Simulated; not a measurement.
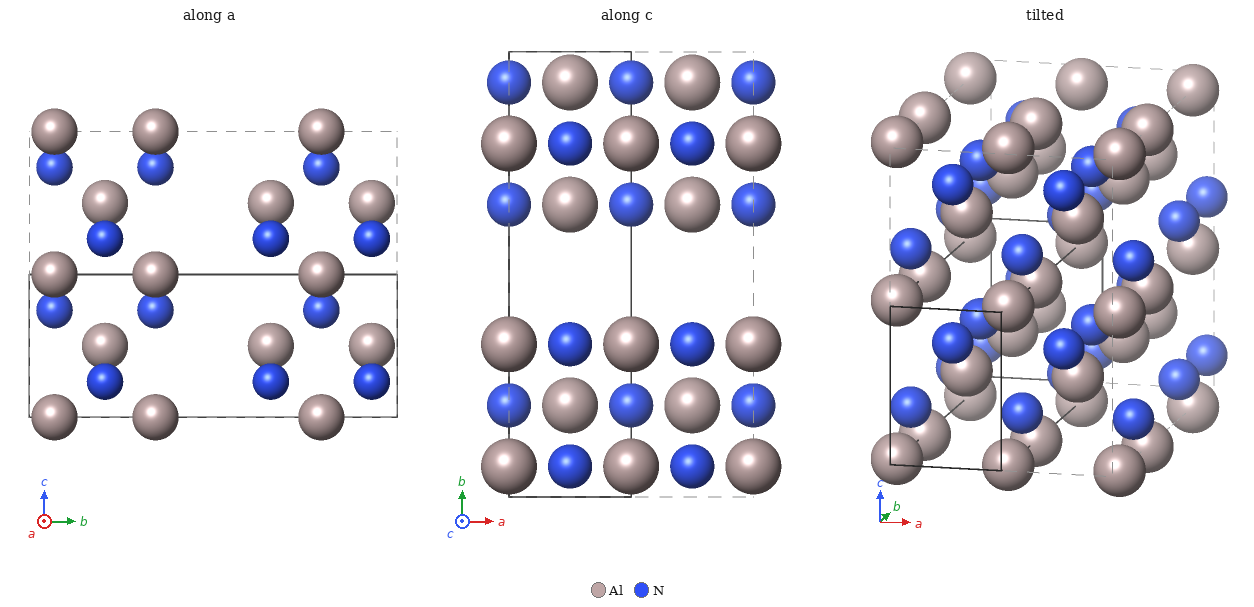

An orthographic spheres-only view of the structure, along the a axis, along the c axis and slightly off an axis. A block of 2×1×2 cells is shown, with one conventional unit cell in solid outline. Cell: a = 3.114 Å, b = 11.341 Å, c = 4.403 Å, α = 90.00°, β = 90.00°, γ = 90.00°.

Describe the arrangement of the atoms.

- The material is AlN.
- The lattice is primitive orthorhombic and the space group Pmn2_1 (No. 31).
- The cell has 12 atoms, namely 6 Al, 6 N.
- Al takes three kinds of site: 2a with four N in a tetrahedral arrangement at about 1.9 Å; 2a with four N in a tetrahedral arrangement at about 1.9 Å; 2a with three N in a trigonal pyramidal arrangement at about 1.9 Å. N takes three kinds of site: 2a with four Al in a tetrahedral arrangement at about 1.9 Å; 2a with four Al in a tetrahedral arrangement at about 1.9 Å; 2a with three Al in a trigonal pyramidal arrangement at about 1.9 Å.

The structure comes from a structure listed in the Materials Project. The crystal was then opened or pressed together across a cut. It was run through an electronic-structure code as a DFT input.

At this level of theory the run's own cell isn't at rest (stretched, at -5 GPa and forces up to 2.6 eV/Å), so its distances can differ from those at equilibrium, the more so the softer the solid.

Timing: the PBE single point behind this (12 atoms in its input) needed 5.3 s of wall time on 2 threads of Arm Neoverse V2, with a peak memory of 0.39 GiB. Launch command: `dft run input.yaml --threads 2 --pin off --max-ram 5120MiB --backend cpu --events-out ev --progress --plain --runs-dir out`. The host was shared, so the time is rough. The program was a development build.
